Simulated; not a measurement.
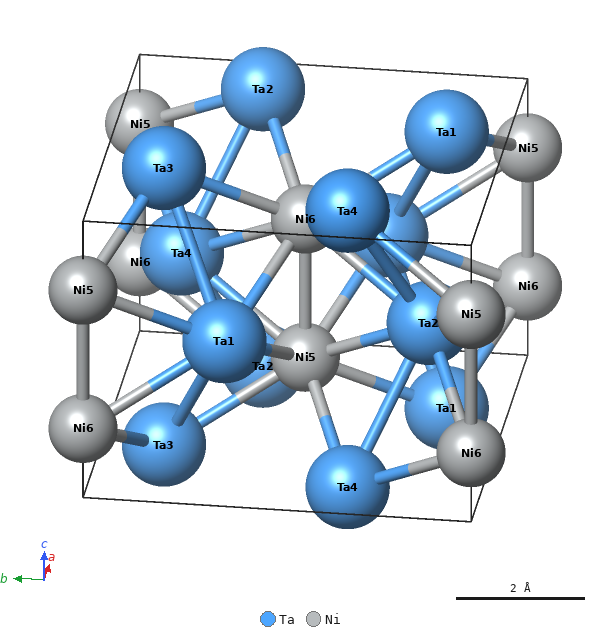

This is solid Ta₂Ni (set up in I4/mcm). A ball-and-stick model of the conventional cell (2 times the calculation's cell), seen from a free direction. Lengths and directions refer to the drawn axes.

Theory: DFT PBEsol, scalar-relativistic, plane waves, PAW. (plane-wave cutoff 420 eV; k-point mesh 10 × 10 × 10; occupations gaussian; smearing width 0.1 eV; no spin polarisation)

The variant: The volume is changed by +10.0 %. The atoms are relaxed in that cell.

> Predict the response.

It costs 94.2 meV per atom. The pressure goes from 0.0 to −18.3 GPa. Both are metals. Cell: a = b 6.161 → 6.360 Å (+3.2 %), c 4.809 → 4.965 Å (+3.2 %). Volume +10.0 %. The largest moves relative to the cell, 0.006 Å, are those of Ta1, Ta2, Ta3 and Ta4. Ta2 goes along [−1 1 0]. Ni stays in place. Near-neighbour distances before and after: Ta–Ta 2.767 → 2.868 Å, Ta–Ta 2.883 → 2.970 Å, Ni–Ta 2.612 → 2.695 Å, Ni–Ni 2.405 → 2.483 Å. The space group stays I4/mcm (No. 140).

Drawn alike, the variant:

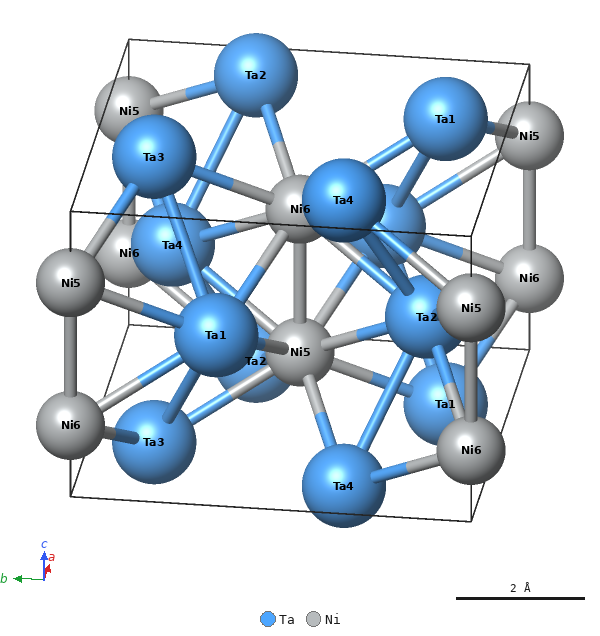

Limits of the set-up: an element that often carries a moment was run without spin polarisation.

Wall times with 6 atoms in the input: PBEsol fixed-volume relaxation, 2.4 min; PBEsol single point, 3.2 min. They ran on one thread of Arm Neoverse V1. Launch command: `dft run input.yaml --threads 1 --pin off --max-ram 2560MiB --backend cpu --events-out ev --progress --plain --runs-dir out`. Each time covers all that its run computed. The hosts were shared with other jobs. The program was a development build.
